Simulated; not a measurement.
## Two runs on Co

System: Co (P6₃/mmc, 4 atoms in the cell).
Method of the first run: Kohn-Sham DFT of a periodic cell, PBE, built-in PAW accurate, spin-polarised.

The structure derives from a Materials Project entry. Text and figures count atoms from 1; the logs count them from 0 in places.

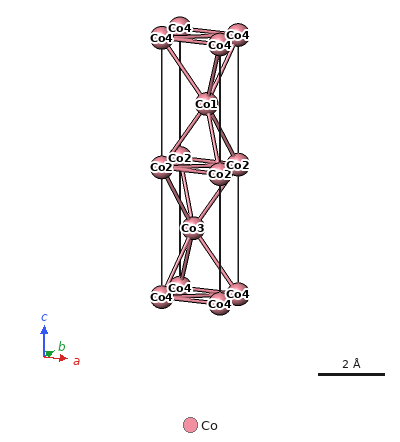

Figure 1. The input geometry (ball-and-stick view of the cell of the calculation, seen slightly off an axis; atoms are numbered from 1 in the order of the input). Near neighbours in the crystal (not all of them lie inside the picture): Co has 12 Co at 2.44 Å.

Input, the first run:
```yaml
crystal:
  lattice:
    - [2.4371717178, 0.0, 0.0]
    - [-1.2185858589, 2.110652621, 0.0]
    - [0.0, 0.0, 7.978919943]
  atoms:
    - { symbol: Co, position: [0.6666666667, 0.3333333333, 0.75], spin: 2.0 }
    - { symbol: Co, position: [0.0, 0.0, 0.5], spin: 2.0 }
    - { symbol: Co, position: [0.3333333333, 0.6666666667, 0.25], spin: 2.0 }
    - { symbol: Co, position: [0.0, 0.0, 0.0], spin: 2.0 }
hamiltonian:
  xc: pbe
  pseudopotentials: { kind: paw, level: accurate }
magnetization:
  spin_polarized: true
kpoints:
  mp_grid: { grid: [12, 12, 4] }
scf:
  occupations: { method: fermi_dirac, width: 0.05 }
output:
  forces: true
  stress: true
  eigenvalues: true
  write_density: true
  write_potential: true
  elf: true
  volumetric_format: npy
```

Launched with:
```bash
dft run input.yaml --threads 2 --pin off --max-ram 5120MiB --backend cpu --events-out ev --progress --plain --runs-dir out
```

Hardware: 2 threads of Arm Neoverse V1, 24 GiB of memory available, shared host.

Output, shortened to warnings, some set-up lines, iterations and results (the first run):
```
Basis set: ecut = 1000 eV, 2969 PW (Γ), exchange–correlation on 54×54×180 points (8 copies of the dense FFT grid, shifted against one another)
Symmetry: 24 space group operations
k-points: 57 of 576
Initial density: superposition of atomic densities (chi_scale 0.1, normalization cell)
[...]
SCF iter   1: F=—  HF=-20505.145590 eV  |F-HF|=—  |Δ(HF+E_count)|=         —  Δρ=3.21e-2 (↑3.21e-2 ↓3.10e-2)  dr2=6.87e-1  dr2_m=1.29e-1  M=6.580 μB ∫|m|=6.790 μB  β_m=0.30  …
SCF iter   2: F=—  HF=-20504.891060 eV  |F-HF|=—  |Δ(HF+E_count)|=   2.55e-1  Δρ=1.80e-2 (↑1.49e-2 ↓1.80e-2)  dr2=1.07e-1  dr2_m=6.78e-2  M=6.569 μB ∫|m|=6.852 μB  β_m=0.39  …
SCF iter   3: F=—  HF=-20504.962882 eV  |F-HF|=—  |Δ(HF+E_count)|=   7.18e-2  Δρ=8.63e-3 (↑8.63e-3 ↓8.44e-3)  dr2=6.81e-3  dr2_m=2.26e-2  M=6.509 μB ∫|m|=6.903 μB  β_m=0.70  …
SCF iter   4: F=—  HF=-20505.084015 eV  |F-HF|=—  |Δ(HF+E_count)|=   1.21e-1  Δρ=5.31e-3 (↑2.34e-3 ↓5.31e-3)  dr2=1.99e-2  dr2_m=2.77e-3  M=6.422 μB ∫|m|=6.945 μB  β_m=0.61  …
SCF iter   5: F=—  HF=-20505.087181 eV  |F-HF|=—  |Δ(HF+E_count)|=   3.17e-3  Δρ=5.33e-3 (↑2.05e-3 ↓5.33e-3)  dr2=2.00e-2  dr2_m=1.99e-3  M=6.412 μB ∫|m|=6.951 μB  β_m=0.48  …
SCF iter   6: F=—  HF=-20505.088256 eV  |F-HF|=—  |Δ(HF+E_count)|=   1.07e-3  Δρ=1.62e-3 (↑7.03e-4 ↓1.62e-3)  dr2=1.88e-3  dr2_m=2.63e-4  M=6.405 μB ∫|m|=6.960 μB  β_m=0.56  …
SCF iter   7: F=—  HF=-20505.088386 eV  |F-HF|=—  |Δ(HF+E_count)|=   1.30e-4  Δρ=5.36e-4 (↑2.59e-4 ↓5.36e-4)  dr2=9.61e-5  dr2_m=4.35e-5  M=6.404 μB ∫|m|=6.968 μB  β_m=0.78  …
SCF iter   8: F=—  HF=-20505.088397 eV  |F-HF|=—  |Δ(HF+E_count)|=   1.09e-5  Δρ=1.60e-4 (↑4.91e-5 ↓1.60e-4)  dr2=2.43e-5  dr2_m=2.03e-6  M=6.404 μB ∫|m|=6.972 μB  β_m=0.78  …
SCF iter   9: F=—  HF=-20505.088395 eV  |F-HF|=—  |Δ(HF+E_count)|=   1.43e-6  Δρ=5.43e-5 (↑1.83e-5 ↓5.43e-5)  dr2=7.00e-7  dr2_m=4.88e-7  M=6.405 μB ∫|m|=6.972 μB  β_m=0.89  …
SCF iter  10: F=—  HF=-20505.088395 eV  |F-HF|=—  |Δ(HF+E_count)|=   5.98e-9  Δρ=2.86e-5 (↑6.68e-6 ↓2.86e-5)  dr2=4.94e-7  dr2_m=5.47e-8  M=6.405 μB ∫|m|=6.972 μB  β_m=0.90  …
SCF iter  11: F=—  HF=-20505.088395 eV  |F-HF|=—  |Δ(HF+E_count)|=   1.22e-8  Δρ=9.26e-6 (↑2.34e-6 ↓9.26e-6)  dr2=3.10e-8  dr2_m=1.08e-8  M=6.405 μB ∫|m|=6.972 μB  β_m=0.79  …
SCF iter  12: F=-20505.088395 eV  HF=-20505.088395 eV  |F-HF|=2.28e-9  |Δ(HF+E_count)|=   1.21e-9  Δρ=1.50e-6 (↑1.06e-6 ↓1.50e-6)  dr2=2.23e-9  dr2_m=8.37e-11  M=6.405 μB …
SCF 1 converged in 12 iterations: F = -20505.088395 eV  dr2 = 2.23e-9
SCF converged after 12 iterations
Magnetization: 6.4048 μB (37.2024 up, 30.7976 down)
Absolute magnetization: 6.9715 μB (∫|ρ↑−ρ↓|, with the PAW one-centre terms)
Spin contamination: 0.0948 ħ² per cell (⟨S²⟩ above its minimum at these occupations)
Per-site moments (μB) at R_I (Å): [(1.6783796229773027, 1.0053333335925574), (1.654693599376165, 1.0053333335925574), (1.678379622977303, 1.0053333335925574), (1.654693599376166, 1.0053333335925574)]
Free energy (F): -20505.088395 eV
Harris-Foulkes:  -20505.088395 eV  (|F-HF|=2.28e-9)
Internal energy: -20505.053727 eV  (E = F + TS)
E sigma→0 (E₀):  -20505.071061 eV
Entropy (-TS):   -0.034668 eV (-8.667 meV/atom)
Fermi energy:    20.542103 eV
--- Per-component energies (eV) ---
  E_band       = -859.921375
  E_kinetic    = 2773.281894
  E_local      = -12534.639247  (includes V_loc(G=0)·N_el)
  E_nonlocal   = 2356.254666
  E_hartree    = 4038.507713
  E_xc         = -688.884849
  E_vxc        = -897.498919  (∫ρ·V_xc dr)
  E_paw        = -5387.202848  (= ΣΔE_a)
  E_vpaw       = -634.338717  (= ΣTr[D̂ρ^β])
  E_aug_tail   = -0.000027  (compensation charges beyond the density's cutoff)
  E_ewald      = -11062.371029
  E_smearing   = -0.034668  (= −TS)
  E_closure    = 0.000000  (closes the sum)
  Σ components = -20505.088395   (vs F -20505.088395, Δ=0.00e0)
--- Forces (eV/Å), atoms counted from 1 ---
  atom   1  Co    -0.00000000    -0.00000000     0.00000000
  atom   2  Co    -0.00000000    -0.00000000    -0.00000000
  atom   3  Co     0.00000000     0.00000000     0.00000000
  atom   4  Co     0.00000000    -0.00000000     0.00000000
  max |Σ_I F_I| component: 4.21e-29 eV/Å
--- Stress (GPa, compression-positive) ---
       15.989346       0.000000       0.000000
        0.000000      15.989346       0.000000
        0.000000       0.000000      11.956129
  P = ⅓ Tr σ = 14.6449 GPa (146.449 kbar)
```

The input of the second run differs as follows (lines with − go, lines with + come):
```diff
-  pseudopotentials: { kind: paw, level: accurate }
+  pseudopotentials: { kind: nc }
-  write_density: true
-  write_potential: true
-  elf: true
-  volumetric_format: npy
```

How does the second run compare with the first run?

The total energies belong to different models, so their difference says nothing on which is more stable or more accurate. The net moment of the cell goes from 6.40 to 6.51 μB. The pressure goes from 14.64 to 15.32 GPa. The SCF takes 13 iterations against 12. The default cutoff goes from 1000 to 1306.1 eV with the change. The plane waves at Γ go from 2969 to 4373.

Output, shortened to warnings, some set-up lines, iterations and results (the second run):
```
Basis set: ecut = 1306.14654 eV, 4373 PW (Γ), exchange–correlation on 60×60×192 points (8 copies of the dense FFT grid, shifted against one another)
Symmetry: 24 space group operations
k-points: 57 of 576
Initial density: superposition of atomic densities (chi_scale 0.1, normalization cell)
[...]
SCF iter   1: F=—  HF=-16656.954554 eV  |F-HF|=—  |Δ(HF+E_count)|=         —  Δρ=9.17e-2 (↑9.17e-2 ↓6.98e-2)  dr2=4.33e-1  dr2_m=2.32e0  M=6.526 μB ∫|m|=6.651 μB  β_m=0.30  …
SCF iter   2: F=—  HF=-16657.062373 eV  |F-HF|=—  |Δ(HF+E_count)|=   1.08e-1  Δρ=6.08e-2 (↑6.08e-2 ↓5.19e-2)  dr2=8.59e-2  dr2_m=1.17e0  M=6.490 μB ∫|m|=6.704 μB  β_m=0.30  …
SCF iter   3: F=—  HF=-16657.181767 eV  |F-HF|=—  |Δ(HF+E_count)|=   1.19e-1  Δρ=4.88e-2 (↑4.08e-2 ↓4.88e-2)  dr2=6.63e-1  dr2_m=6.36e-1  M=6.452 μB ∫|m|=6.744 μB  β_m=0.08  …
SCF iter   4: F=—  HF=-16657.195359 eV  |F-HF|=—  |Δ(HF+E_count)|=   1.36e-2  Δρ=3.20e-2 (↑3.20e-2 ↓3.16e-2)  dr2=8.57e-3  dr2_m=3.73e-1  M=6.449 μB ∫|m|=6.781 μB  β_m=0.16  …
SCF iter   5: F=—  HF=-16657.270707 eV  |F-HF|=—  |Δ(HF+E_count)|=   7.53e-2  Δρ=1.41e-2 (↑1.33e-2 ↓1.41e-2)  dr2=3.50e-3  dr2_m=6.80e-2  M=6.436 μB ∫|m|=6.883 μB  β_m=0.63  …
SCF iter   6: F=—  HF=-16657.299401 eV  |F-HF|=—  |Δ(HF+E_count)|=   2.87e-2  Δρ=4.32e-3 (↑4.32e-3 ↓3.72e-3)  dr2=3.38e-3  dr2_m=4.98e-3  M=6.450 μB ∫|m|=7.012 μB  β_m=0.82  …
SCF iter   7: F=—  HF=-16657.302028 eV  |F-HF|=—  |Δ(HF+E_count)|=   2.63e-3  Δρ=8.24e-4 (↑5.87e-4 ↓8.24e-4)  dr2=6.40e-5  dr2_m=1.53e-4  M=6.500 μB ∫|m|=7.110 μB  β_m=0.88  …
SCF iter   8: F=—  HF=-16657.301406 eV  |F-HF|=—  |Δ(HF+E_count)|=   6.21e-4  Δρ=5.74e-4 (↑2.99e-4 ↓5.74e-4)  dr2=1.77e-4  dr2_m=1.28e-5  M=6.511 μB ∫|m|=7.122 μB  β_m=0.77  …
SCF iter   9: F=—  HF=-16657.301387 eV  |F-HF|=—  |Δ(HF+E_count)|=   1.93e-5  Δρ=8.60e-5 (↑5.13e-5 ↓8.60e-5)  dr2=3.88e-6  dr2_m=1.32e-6  M=6.511 μB ∫|m|=7.122 μB  β_m=0.81  …
SCF iter  10: F=—  HF=-16657.301388 eV  |F-HF|=—  |Δ(HF+E_count)|=   9.51e-7  Δρ=2.39e-5 (↑9.81e-6 ↓2.39e-5)  dr2=1.42e-7  dr2_m=5.27e-8  M=6.511 μB ∫|m|=7.121 μB  β_m=0.82  …
SCF iter  11: F=-16657.301388 eV  HF=-16657.301388 eV  |F-HF|=2.59e-8  |Δ(HF+E_count)|=   5.14e-9  Δρ=7.60e-6 (↑5.95e-6 ↓7.60e-6)  dr2=3.16e-8  dr2_m=3.22e-9  M=6.511 μB …
SCF iter  12: F=-16657.301387 eV  HF=-16657.301388 eV  |F-HF|=7.87e-7  |Δ(HF+E_count)|=   3.24e-8  Δρ=3.29e-5 (↑7.26e-6 ↓3.29e-5)  dr2=8.35e-7  dr2_m=6.61e-8  M=6.511 μB …
SCF iter  13: F=-16657.301388 eV  HF=-16657.301388 eV  |F-HF|=1.72e-8  |Δ(HF+E_count)|=   3.68e-8  Δρ=4.80e-6 (↑2.24e-6 ↓4.80e-6)  dr2=1.90e-8  dr2_m=1.43e-9  M=6.511 μB …
SCF 1 converged in 13 iterations: F = -16657.301388 eV  dr2 = 1.90e-8
SCF converged after 13 iterations
an eigenvalue changed by more than its tolerance at an iteration that met the thresholds in force, so the SCF went on 1 time: the last check found none over its tolerance
Magnetization: 6.5112 μB (37.2556 up, 30.7444 down)
Absolute magnetization: 7.1213 μB (∫|ρ↑−ρ↓|)
Spin contamination: 0.1077 ħ² per cell (⟨S²⟩ above its minimum at these occupations)
Per-site moments (μB) at R_I (Å): [(1.7089890272872612, 1.0053333335925574), (1.6867268299977949, 1.0053333335925574), (1.7089890272872614, 1.0053333335925574), (1.686726829997797, 1.0053333335925574)]
Free energy (F): -16657.301388 eV
Harris-Foulkes:  -16657.301388 eV  (|F-HF|=1.72e-8)
Internal energy: -16657.268246 eV  (E = F + TS)
E sigma→0 (E₀):  -16657.284817 eV
Entropy (-TS):   -0.033142 eV (-8.285 meV/atom)
Fermi energy:    20.585236 eV
--- Per-component energies (eV) ---
  E_band       = -860.085699
  E_kinetic    = 7378.981634
  E_local      = -11844.393025  (includes V_loc(G=0)·N_el)
  E_nonlocal   = -2047.354226
  E_hartree    = 3972.171782
  E_xc         = -3054.303382
  E_vxc        = -2291.660550  (∫ρ·V_xc dr)
  E_ewald      = -11062.371029
  E_smearing   = -0.033142  (= −TS)
  E_closure    = -0.000000  (closes the sum)
  Σ components = -16657.301388   (vs F -16657.301388, Δ=0.00e0)
--- Forces (eV/Å), atoms counted from 1 ---
  atom   1  Co     0.00000000    -0.00000000     0.00000000
  atom   2  Co     0.00000000    -0.00000000     0.00000000
  atom   3  Co     0.00000000     0.00000000     0.00000000
  atom   4  Co     0.00000000    -0.00000000    -0.00000000
  max |Σ_I F_I| component: 2.78e-17 eV/Å
--- Stress (GPa, compression-positive) ---
       16.771669       0.000000       0.000000
        0.000000      16.771669       0.000000
        0.000000       0.000000      12.422709
  P = ⅓ Tr σ = 15.3220 GPa (153.220 kbar)
```

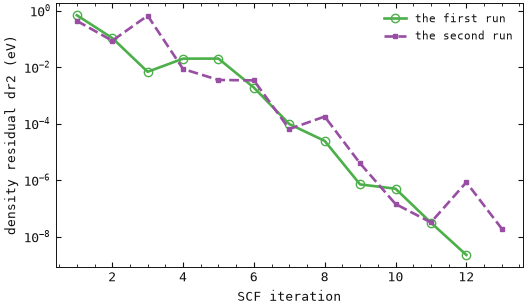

Figure 2. Convergence of the two runs: density residual dr2 against the SCF iteration. The first run takes 12 iterations in all, and the second run takes 13.

The two runs side by side:

```csv
quantity,the first run,the second run
outcome,converged,converged
free energy per atom (eV),−5126.2721,−4164.3253
"energy per atom, smearing taken to zero (eV)",−5126.2678,−4164.3212
gap on the mesh (eV),0.00,0.00
net moment of the cell (μB),6.40,6.51
absolute moment of the cell (μB),6.97,7.12
pressure (GPa),14.64,15.32
largest force (eV/Å),0.000,0.000
SCF iterations,12,13
irreducible k-points,57,57
plane waves at Γ,2969,4373
wall time (shared host),44 s,36 s
```

For the first run: The cell is under a pressure of 14.6 GPa at this level, so it is not at its volume of zero pressure. For the second run: The cell is under a pressure of 15.3 GPa at this level, so it is not at its volume of zero pressure.
